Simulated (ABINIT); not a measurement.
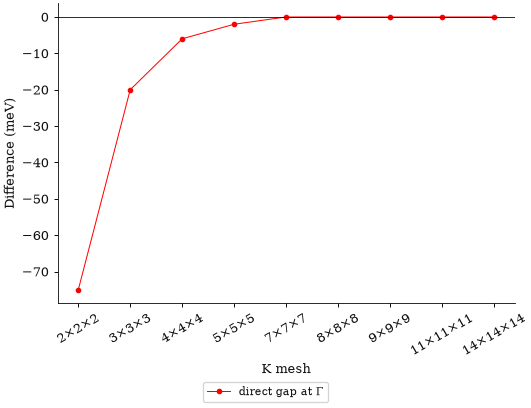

Gaps of zincblende ZnS, space group F-43m, 2 atoms in the primitive cell (cubic a = 5.404 Å) as the k mesh is raised, all else fixed. The plot shows differences from the last run. The cell is at 4 GPa in RPBE. Method: RPBE, JTH PAW PBE v2.0, no spin polarisation, no spin-orbit coupling, 599 eV cutoff (ABINIT 10.8.3 (patched build)).

Which k mesh is enough for 10 meV?

Answer. The direct gap at Γ starts −75 meV from the last run and stays within 10 meV of it from 4×4×4 on.

```csv
k mesh,direct gap at Γ (eV)
2×2×2,2.187
3×3×3,2.242
4×4×4,2.256
5×5×5,2.260
7×7×7,2.262
8×8×8,2.262
9×9×9,2.262
11×11×11,2.262
14×14×14,2.262
```

The PAW data sets were made with another functional. LDA, GGA and most meta-GGA functionals understate gaps.

Run times: 9 timed runs behind this (RPBE single point; inputs of 2 atoms) took 4.9 s to 2 min of wall time each (median 24 s), on one thread of Arm Neoverse V2. Launch command: `abinit run.abi > log 2>&1`. The hosts were shared with other jobs, which can slow a run.
